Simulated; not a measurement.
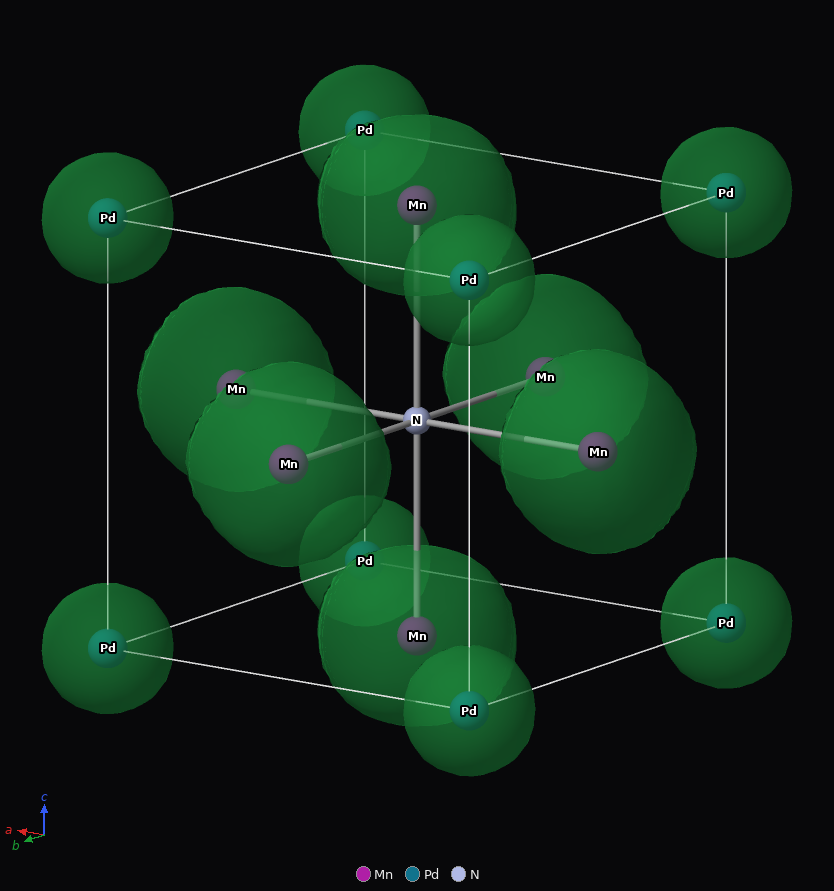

*Mn3PdN. Isosurface of the magnetisation density (up minus down) at +0.2 e/Å³ (green), seen at an oblique angle. Sticks mark near contacts.*

Space group Pm-3m; the program warned that this state isn't the lowest known; spin-polarised.

Method: DFT PBEsol, scalar-relativistic, plane waves, PAW.

Core electrons are frozen (PAW), and the valence fields are smoothed inside the atomic spheres.

```cif
data_structure
_symmetry_space_group_name_H-M 'P 1'
_symmetry_Int_Tables_number 1
_cell_length_a 3.8505
_cell_length_b 3.8505
_cell_length_c 3.8505
_cell_angle_alpha 90.000
_cell_angle_beta 90.000
_cell_angle_gamma 90.000
_cell_volume 57.09
loop_
_atom_site_label
_atom_site_type_symbol
_atom_site_fract_x
_atom_site_fract_y
_atom_site_fract_z
_atom_site_occupancy
Mn1 Mn 0.00000 0.50000 0.50000 1
Mn2 Mn 0.50000 0.00000 0.50000 1
Mn3 Mn 0.50000 0.50000 0.00000 1
Pd1 Pd 0.00000 0.00000 0.00000 1
N1 N 0.50000 0.50000 0.50000 1
```

> Where is the spin, and how is it ordered?

The largest spin moments sit on Mn: +2.4 μB (×3) in one cell of 5 atoms, with smaller moments on other sites: Pd (up to +0.43 μB) and N (up to −0.10 μB): parallel moments (a ferromagnetic arrangement) in this solution. The cell of the calculation (5 atoms) carries 8.6 μB of net spin moment.

Cost: the run behind this (5 atoms in its input, 2 SCF iterations) took 97 s on one thread of Arm Neoverse V1, with a peak memory of 0.52 GiB. Launch command: `dft run input.yaml --threads 1 --pin off --max-ram 2560MiB --backend cpu --events-out ev --progress --plain --runs-dir out`. The host was shared, so the time is rough. The program was a development build.
